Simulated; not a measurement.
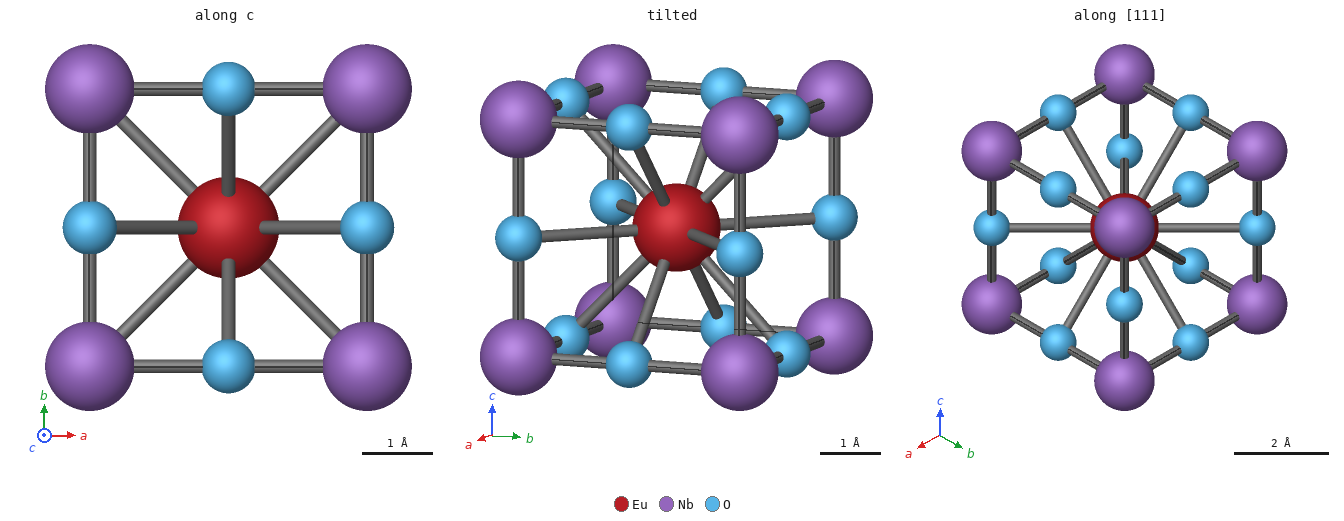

The figure gives a ball-and-stick picture of the atoms, viewed along the c axis, slightly off an axis and along [111]. The conventional unit cell is outlined; an atom on or near a face, edge or corner is repeated at each equivalent position.

Unit-cell dimensions: a = 4.008 Å, b = 4.008 Å, c = 4.008 Å, α = 90.00°, β = 90.00°, γ = 90.00°.

Sticks mark Eu–O up to 3.43 Å, Nb–O up to 2.53 Å (cut-off distances).

Work out the formula from the picture.

EuNbO3. The cell holds 1 Eu, 1 Nb, 3 O, counting shared atoms by their share.

Which of the 230 space groups is it?

Pm-3m (No. 221), with Eu on 1b, Nb on 1a and O on 3d.

Which textbook structure type do you recognise?

Cubic perovskite.

Is the bonded network molecular, chain-like, layered or three-dimensional?

The bonds build a three-dimensional framework.

The initial geometry was a measured structure from the Crystallography Open Database. Earlier steps of the study, as a rule a relaxation of our own, may have changed the cell and positions, so they can lie some per cent off the listed ones. A calculation with the program used it as input.

The PBEsol single point behind this (20 atoms in its input) took 12 s of wall time on 8 threads of Arm Neoverse V1, with a peak memory of 1.6 GiB. Command: `dft run input.yaml --threads 8 --pin off --max-ram 14336MiB --backend cpu --events-out ev --progress --plain --runs-dir out`. The host was shared with other jobs. The program was a development build.
